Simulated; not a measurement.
```cif
data_structure
_symmetry_space_group_name_H-M 'P 1'
_symmetry_Int_Tables_number 1
_cell_length_a 3.1598
_cell_length_b 3.1598
_cell_length_c 32.2910
_cell_angle_alpha 90.000
_cell_angle_beta 90.000
_cell_angle_gamma 120.000
_cell_volume 279.21
loop_
_atom_site_label
_atom_site_type_symbol
_atom_site_fract_x
_atom_site_fract_y
_atom_site_fract_z
_atom_site_occupancy
S1 S 0.33333 0.66667 0.45120 1
W1 W 0.66667 0.33333 0.50001 1
S2 S 0.33333 0.66667 0.54881 1
```

The calculation used DFT PBE+D3(BJ), scalar-relativistic, plane waves, PAW.

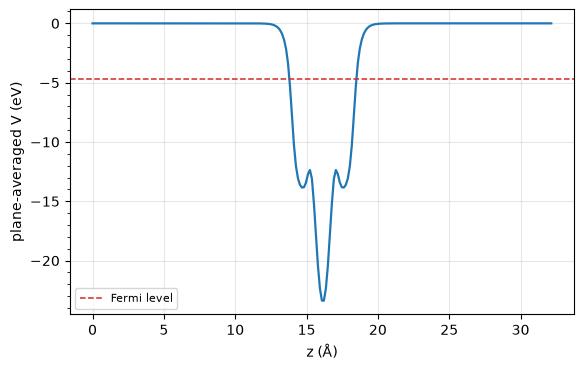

WS2 (slab). Plane average of the electrostatic potential energy of an electron across the slab.

Question: How far above the Fermi level of the calculation is the vacuum level?

Answer: 4.7 eV. The slab has a gap, so where the Fermi level lies in it, or at its edge, is a convention, and this isn't a work function in the metallic sense.

Question: What are the slab's thickness and the vacuum gap?

Answer: The outermost nuclei are 3.2 Å apart, in 3 atomic planes; the rest of the cell's height, 29.1 Å, is vacuum.

Time and hardware: a run of the PBE+D3(BJ) cell relaxation behind this (3 atoms in its input) took 52 s of wall time on one thread of Arm Neoverse V1. Command: `dft run input.yaml --threads 1 --pin off --max-ram 3072MiB --backend cpu --events-out ev --progress --plain --runs-dir out`. The host was shared with other jobs. The program was a development build.
